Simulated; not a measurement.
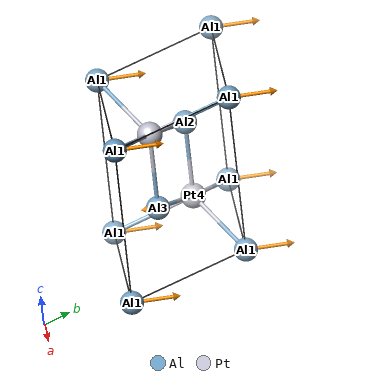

The system is Al₃Pt₂ (P-3m1, No. 164; 5 atoms in the cell); the picture shows the reference structure; orange arrows give the pattern of the mode. The energy is mapped over a normal mode and a strain (zone-centre modes of the 5-atom cell of this scan) (x along [1 0 0], y along [1 2 0], z along [0 0 1] of the conventional cell). The first coordinate is: amplitude of mode 14 (336 cm⁻¹), largest displacement in the unstrained cell; the second: strain +e along z and -e/2 along x and y. Nothing is relaxed (the pattern is fixed in fractional coordinates). Grid: 11 × 7 points; 42 points were computed and 35 follow by symmetry. Points are written as (first, second). Energies: eV per cell, counted from the lowest grid point. Computed with an electronic-structure code, DFT PBEsol, scalar-relativistic, plane waves, PAW. Settings: cutoff 420 eV, k-mesh 12×12×8 in the order of the run's cell vectors, gaussian smearing 0.15 eV, no spin polarisation.

Its coordinates:

```yaml
crystal:
  lattice:
    - [4.20615, 0.00000, 0.00000]
    - [-2.10307, 3.64263, 0.00000]
    - [0.00000, 0.00000, 5.17948]
  atoms:
    - { symbol: Al, position: [0.00000, 0.00000, 0.00000] }
    - { symbol: Al, position: [0.33333, 0.66667, 0.64654] }
    - { symbol: Al, position: [0.66667, 0.33333, 0.35346] }
    - { symbol: Pt, position: [0.33333, 0.66667, 0.16447] }
    - { symbol: Pt, position: [0.66667, 0.33333, 0.83553] }
```

The input of one point:

```yaml
crystal:
  lattice:
    - [4.2061476732, 0.0, 0.0]
    - [-2.1030738366, 3.6426307371, 0.0]
    - [0.0, 0.0, 5.1794765536]
  atoms:
    - { symbol: Al, position: [0.0, 0.0, 0.0] }
    - { symbol: Al, position: [0.3333333333, 0.6666666667, 0.6465371122] }
    - { symbol: Al, position: [0.6666666667, 0.3333333333, 0.3534628878] }
    - { symbol: Pt, position: [0.3333333333, 0.6666666667, 0.1644702453] }
    - { symbol: Pt, position: [0.6666666667, 0.3333333333, 0.8355297547] }
basis:
  ecutwfc: 420
kpoints:
  mp_grid: { grid: [12, 12, 8] }
hamiltonian:
  xc: pbesol
scf:
  occupations: { method: gaussian, width: 0.15 }
output:
  forces: true
  stress: true
  eigenvalues: true
```

Range: amplitude of mode 14 (336 cm⁻¹), largest displacement in the unstrained cell from −0.249 to 0.249 Å; strain +e along z and -e/2 along x and y from −7.00 to 7.00 %.

### What will the energy surface look like?

The lowest grid point is at (0.000 Å, 0.00 %). It is the only kind of minimum in the scanned range. The highest grid point, (−0.249 Å, −7.00 %), lies 0.823 eV above the lowest.

```tsv
second ↓, first →	−0.249	−0.199	−0.149	−0.100	−0.050	0.000	0.050	0.100	0.149	0.199	0.249
7.00	0.758	0.596	0.472	0.386	0.334	0.317	0.334	0.386	0.472	0.596	0.758
4.67	0.572	0.416	0.297	0.213	0.164	0.148	0.164	0.213	0.297	0.416	0.572
2.33	0.446	0.295	0.181	0.102	0.054	0.038	0.054	0.102	0.181	0.295	0.446
0.00	0.390	0.246	0.137	0.060	0.015	0.000	0.015	0.060	0.137	0.246	0.390
−2.33	0.419	0.281	0.177	0.105	0.062	0.047	0.062	0.105	0.177	0.281	0.419
−4.67	0.557	0.426	0.327	0.258	0.218	0.204	0.218	0.258	0.327	0.426	0.557
−7.00	0.823	0.699	0.606	0.541	0.503	0.490	0.503	0.541	0.606	0.699	0.823
```

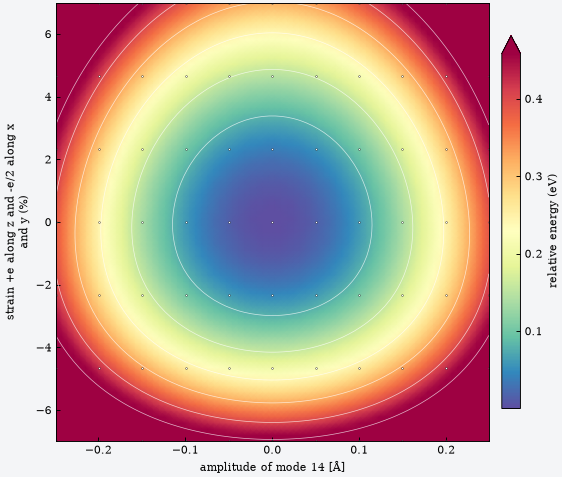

Drawn: a smooth colour map with a few white contour lines, dots at the grid points, one colour for all values above the top of the scale. Between grid points the surface is interpolated.

Each point was launched as `dft run input.yaml --threads 4 --pin off --max-ram 8192MiB --backend cpu --events-out ev --progress --plain --runs-dir out`. Time for the 42 points that were run: 9.6 min on 4 threads of Arm Neoverse V2, with other jobs on the host.
